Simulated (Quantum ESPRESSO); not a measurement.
**NiSi₂: projected density-of-states run (part 3 of 3)**

Continued. System: NiSi₂ (3 atoms in the cell). Method: Kohn-Sham DFT of a periodic cell, BLYP with D2, PseudoDojo 0.5 SR PBE stringent, spin-polarised (Quantum ESPRESSO 7.5); cutoff 1414.99 eV, 9×9×9 k-mesh, Gaussian smearing of 0.05 eV, collinear spins. The structure derives from an entry of the Crystallography Open Database.

Geometry of the input (Å; fractional positions):
```
-2.7030  0.0000  2.7030
0.0000  2.7030  2.7030
-2.7030  2.7030  0.0000
Ni 0.0000  0.0000  0.0000
Si 0.7500  0.7500  0.7500
Si 0.2500  0.2500  0.2500
```

## The program's output, continued
```
   -90.8249 -51.1787 -51.1783 -51.1782   2.4462   6.4512   8.3750   8.7212
     9.3112  10.4387  10.7243  11.1270  11.8507  14.1868  16.5101  18.2702
    20.1491  20.8611  22.8085  23.6489  25.0955  25.5330  27.4989

          k = 0.6667-0.2222 0.8889 (  4775 PWs)   bands (ev):

   -90.8249 -51.1788 -51.1784 -51.1782   3.4660   5.5419   7.7717   8.3095
     9.6080  10.2504  10.5813  10.9514  11.5926  14.6773  17.1962  17.8300
    20.7272  21.0193  22.3589  25.0139  25.2855  26.1418  27.4546

          k = 0.5556-0.1111 0.7778 (  4785 PWs)   bands (ev):

   -90.8249 -51.1788 -51.1785 -51.1782   4.2429   4.7011   7.4384   8.3987
     9.7615  10.1616  10.5166  10.9650  11.6308  15.0726  16.6940  19.4745
    20.0353  20.4573  21.5822  24.0796  26.3777  26.9431  27.6110

          k = 0.4444 0.0000 0.6667 (  4778 PWs)   bands (ev):

   -90.8249 -51.1787 -51.1785 -51.1782   3.1054   5.5941   7.7331   8.8642
     9.6808  10.0492  10.7947  10.8787  12.0479  15.5889  15.9515  18.8604
    19.3235  21.4214  21.6038  22.7393  24.7899  27.1541  28.2926

          k = 0.7778-0.1111 1.0000 (  4780 PWs)   bands (ev):

   -90.8249 -51.1789 -51.1784 -51.1783   3.8596   6.0988   6.6127   8.5399
     9.6499  10.2628  10.4337  10.7402  11.1999  14.0437  16.2856  19.1159
    21.9684  22.8081  22.9063  24.0759  25.6548  27.0391  27.9367

          k = 0.6667-0.0000 0.8889 (  4776 PWs)   bands (ev):

   -90.8249 -51.1788 -51.1785 -51.1783   4.5319   5.3283   6.5095   8.1861
     9.8862  10.1527  10.3813  10.8067  11.3622  14.5800  17.4675  17.9799
    21.2997  21.5457  23.0458  24.8527  25.5397  26.6831  27.6727

          k = 0.5556-0.1111 1.0000 (  4769 PWs)   bands (ev):

   -90.8249 -51.1787 -51.1786 -51.1783   4.4454   5.2325   7.1423   7.4774
     9.9925  10.1666  10.4245  10.7678  11.5114  15.6520  16.4950  18.3991
    20.0346  21.8716  22.6640  25.1608  26.0136  26.3277  27.0469

     the Fermi energy is    13.9815 ev

!    total energy              =    -355.00461312 Ry
     estimated scf accuracy    <          4.1E-10 Ry
     smearing contrib. (-TS)   =      -0.00005271 Ry
     internal energy E=F+TS    =    -355.00456041 Ry

     The total energy is F=E-TS. E is the sum of the following terms:
     one-electron contribution =    -265.59966041 Ry
     hartree contribution      =     146.15004395 Ry
     xc contribution           =     -49.69011878 Ry
     ewald contribution        =    -185.79346389 Ry
     Dispersion Correction     =      -0.07136130 Ry

     total magnetization       =     0.00 Bohr mag/cell
     absolute magnetization    =     0.00 Bohr mag/cell

     convergence has been achieved in  14 iterations

     Forces acting on atoms (cartesian axes, Ry/au):

     atom    1 type  1   force =    -0.00000000   -0.00000000    0.00000000
     atom    2 type  2   force =    -0.00000000   -0.00000000    0.00000000
     atom    3 type  2   force =     0.00000000    0.00000000   -0.00000000

     Total force =     0.000000     Total SCF correction =     0.000000

     Computing stress (Cartesian axis) and pressure

          total   stress  (Ry/bohr**3)                   (kbar)     P=       51.48
   0.00034993  -0.00000000   0.00000000           51.48       -0.00        0.00
   0.00000000   0.00034993   0.00000000            0.00       51.48        0.00
   0.00000000  -0.00000000   0.00034993            0.00       -0.00       51.48

=------------------------------------------------------------------------------=
   JOB DONE.
=------------------------------------------------------------------------------=
```

## File pp_density.out
```
This program is part of the open-source Quantum ESPRESSO suite
     for quantum simulation of materials; please cite
         "P. Giannozzi et al., J. Phys.:Condens. Matter 21 395502 (2009);
         "P. Giannozzi et al., J. Phys.:Condens. Matter 29 465901 (2017);
         "P. Giannozzi et al., J. Chem. Phys. 152 154105 (2020);
          URL
     in publications or presentations arising from this work. More details at

     ./tmp/pwscf.save/

     IMPORTANT: XC functional enforced from input :
     Exchange-correlation= BLYP
                           (   1   3   1   3   0   0   0)
     Any further DFT definition will be discarded
     Please, verify this is what you really want

     G-vector sticks info
     --------------------
     sticks:   dense  smooth     PW     G-vecs:    dense   smooth      PW
     Sum        1507    1507    433                38301    38301    5961

     Using Slab Decomposition

     Calling punch_plot, plot_num =   0
     Writing data to file  density.dat
     Reading data from file  density.dat

     Writing data to be plotted to file density.cube
     Plot Type: 3D                     Output format: Gaussian cube

=------------------------------------------------------------------------------=
   JOB DONE.
=------------------------------------------------------------------------------=
```

## File pp_potential.out
```
This program is part of the open-source Quantum ESPRESSO suite
     for quantum simulation of materials; please cite
         "P. Giannozzi et al., J. Phys.:Condens. Matter 21 395502 (2009);
         "P. Giannozzi et al., J. Phys.:Condens. Matter 29 465901 (2017);
         "P. Giannozzi et al., J. Chem. Phys. 152 154105 (2020);
          URL
     in publications or presentations arising from this work. More details at

     ./tmp/pwscf.save/

     IMPORTANT: XC functional enforced from input :
     Exchange-correlation= BLYP
                           (   1   3   1   3   0   0   0)
     Any further DFT definition will be discarded
     Please, verify this is what you really want

     G-vector sticks info
     --------------------
     sticks:   dense  smooth     PW     G-vecs:    dense   smooth      PW
     Sum        1507    1507    433                38301    38301    5961

     Using Slab Decomposition

     Calling punch_plot, plot_num =  11
     Writing data to file  potential.dat
     Reading data from file  potential.dat

     Writing data to be plotted to file potential.cube
     Plot Type: 3D                     Output format: Gaussian cube

=------------------------------------------------------------------------------=
   JOB DONE.
=------------------------------------------------------------------------------=
```

## File pp_spin.out
```
This program is part of the open-source Quantum ESPRESSO suite
     for quantum simulation of materials; please cite
         "P. Giannozzi et al., J. Phys.:Condens. Matter 21 395502 (2009);
         "P. Giannozzi et al., J. Phys.:Condens. Matter 29 465901 (2017);
         "P. Giannozzi et al., J. Chem. Phys. 152 154105 (2020);
          URL
     in publications or presentations arising from this work. More details at

     ./tmp/pwscf.save/

     IMPORTANT: XC functional enforced from input :
     Exchange-correlation= BLYP
                           (   1   3   1   3   0   0   0)
     Any further DFT definition will be discarded
     Please, verify this is what you really want

     G-vector sticks info
     --------------------
     sticks:   dense  smooth     PW     G-vecs:    dense   smooth      PW
     Sum        1507    1507    433                38301    38301    5961

     Using Slab Decomposition

     Calling punch_plot, plot_num =   6
     Writing data to file  spin.dat
     Reading data from file  spin.dat

     Writing data to be plotted to file spin.cube
     Plot Type: 3D                     Output format: Gaussian cube

=------------------------------------------------------------------------------=
   JOB DONE.
=------------------------------------------------------------------------------=
```

## File pp_elf.out
```
This program is part of the open-source Quantum ESPRESSO suite
     for quantum simulation of materials; please cite
         "P. Giannozzi et al., J. Phys.:Condens. Matter 21 395502 (2009);
         "P. Giannozzi et al., J. Phys.:Condens. Matter 29 465901 (2017);
         "P. Giannozzi et al., J. Chem. Phys. 152 154105 (2020);
          URL
     in publications or presentations arising from this work. More details at

     ./tmp/pwscf.save/

     IMPORTANT: XC functional enforced from input :
     Exchange-correlation= BLYP
                           (   1   3   1   3   0   0   0)
     Any further DFT definition will be discarded
     Please, verify this is what you really want

     G-vector sticks info
     --------------------
     sticks:   dense  smooth     PW     G-vecs:    dense   smooth      PW
     Sum        1507    1507    433                38301    38301    5961

     Using Slab Decomposition

     Calling punch_plot, plot_num =   8
     Message from routine do_elf_kin:
     elf/kin + US not fully implemented
     Writing data to file  elf.dat
     Reading data from file  elf.dat

     Writing data to be plotted to file elf.cube
     Plot Type: 3D                     Output format: Gaussian cube

=------------------------------------------------------------------------------=
   JOB DONE.
=------------------------------------------------------------------------------=
```

## File nscf.out
```
This program is part of the open-source Quantum ESPRESSO suite
     for quantum simulation of materials; please cite
         "P. Giannozzi et al., J. Phys.:Condens. Matter 21 395502 (2009);
         "P. Giannozzi et al., J. Phys.:Condens. Matter 29 465901 (2017);
         "P. Giannozzi et al., J. Chem. Phys. 152 154105 (2020);
          URL
     in publications or presentations arising from this work. More details at

     IMPORTANT: XC functional enforced from input :
     Exchange-correlation= BLYP
                           (   1   3   1   3   0   0   0)
     Any further DFT definition will be discarded
     Please, verify this is what you really want

     Atomic positions and unit cell read from directory:
     ./tmp/pwscf.save/

     [opt_tetra]  Optimized tetrahedron method is used.

     Subspace diagonalization in iterative solution of the eigenvalue problem:
     a serial algorithm will be used

     G-vector sticks info
     --------------------
     sticks:   dense  smooth     PW     G-vecs:    dense   smooth      PW
     Sum        1507    1507    433                38301    38301    5985

     Using Slab Decomposition

     bravais-lattice index     =            2
     lattice parameter (alat)  =      10.2159  a.u.
     unit-cell volume          =     266.5414 (a.u.)^3
     number of atoms/cell      =            3
     number of atomic types    =            2
     number of electrons       =        26.00
     number of Kohn-Sham states=           23
     kinetic-energy cutoff     =     104.0000  Ry
     charge density cutoff     =     416.0000  Ry
     Exchange-correlation= BLYP
                           (   1   3   1   3   0   0   0)

     celldm(1)=  10.215859  celldm(2)=   0.000000  celldm(3)=   0.000000
     celldm(4)=   0.000000  celldm(5)=   0.000000  celldm(6)=   0.000000

     crystal axes: (cart. coord. in units of alat)
               a(1) = (  -0.500000   0.000000   0.500000 )
               a(2) = (   0.000000   0.500000   0.500000 )
               a(3) = (  -0.500000   0.500000   0.000000 )

     reciprocal axes: (cart. coord. in units 2 pi/alat)
               b(1) = ( -1.000000 -1.000000  1.000000 )
               b(2) = (  1.000000  1.000000  1.000000 )
               b(3) = ( -1.000000  1.000000 -1.000000 )

     PseudoPot. # 1 for Ni read from file:
     Ni.upf
     Pseudo is Norm-conserving + core correction, Zval = 18.0
     Generated using ONCVPSP code by D. R. Hamann
     Using radial grid of 1372 points,  6 beta functions with:
                l(1) =   0
                l(2) =   0
                l(3) =   1
                l(4) =   1
                l(5) =   2
                l(6) =   2

     PseudoPot. # 2 for Si read from file:
     Si.upf
     Pseudo is Norm-conserving + core correction, Zval =  4.0
     Generated using ONCVPSP code by D. R. Hamann
     Using radial grid of 1510 points,  6 beta functions with:
                l(1) =   0
                l(2) =   0
                l(3) =   1
                l(4) =   1
                l(5) =   2
                l(6) =   2

     atomic species   valence    mass     pseudopotential
     Ni               18.00    58.69340     Ni( 1.00)
     Si                4.00    28.08500     Si( 1.00)

     Starting magnetic structure
     atomic species   magnetization
     Ni              0.056
     Si              0.000

     48 Sym. Ops., with inversion, found

   Cartesian axes

     site n.     atom                  positions (alat units)
         1        Ni     tau(   1) = (   0.0000000   0.0000000   0.0000000  )
         2        Si     tau(   2) = (  -0.7500000   0.7500000   0.7500000  )
         3        Si     tau(   3) = (  -0.2500000   0.2500000   0.2500000  )

     -------------------------------------------------
     Parameters for Dispersion (Grimme-D2) Correction:
     -------------------------------------------------
       atom      VdW radius       C_6

        Ni         2.952        374.666
        Si         3.243        320.200

     number of k points=   104 (tetrahedron method)

     Number of k-points >= 100: set verbosity='high' to print them.

     Dense  grid:    38301 G-vectors     FFT dimensions: (  48,  48,  48)

     Generating pointlists ...
     new r_m :   0.1786 (alat units)  1.8247 (a.u.) for type    1
     new r_m :   0.1786 (alat units)  1.8247 (a.u.) for type    2

     The potential is recalculated from file :
     ./tmp/pwscf.save/charge-density

     Starting wfcs are   18 randomized atomic wfcs +    5 random wfcs

     Band Structure Calculation
     Davidson diagonalization with overlap

     ethr =  3.85E-11,  avg # of iterations = 32.3

     End of band structure calculation

     Number of k-points >= 100: set verbosity='high' to print the bands.

     the Fermi energy is    13.9178 ev
     (compare with:    13.9815 eV, computed in scf)

=------------------------------------------------------------------------------=
   JOB DONE.
=------------------------------------------------------------------------------=
```

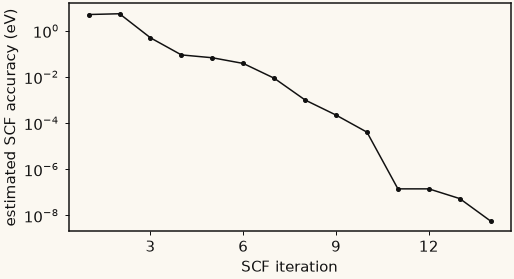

Fig. 1: Convergence of the self-consistent field: estimated SCF accuracy against the iteration. The field takes 14 iterations in all.

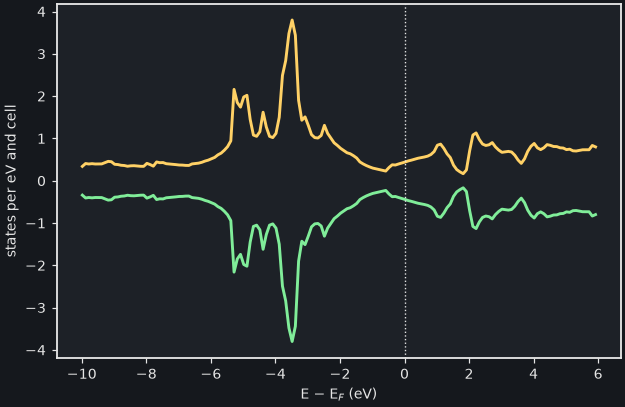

Fig. 2: Density of states from the levels on the mesh of the run, whose fine structure reflects that mesh, with energies from the Fermi level of the run (spin down drawn downwards). At the top of the window the curve may fall because the computed bands end.

Timing: the Quantum ESPRESSO run behind this (3 atoms in its input) took 4.5 min (wall time) on one thread of Intel Xeon Platinum 8559C (Emerald Rapids). The host was shared with other jobs, which can slow a run.
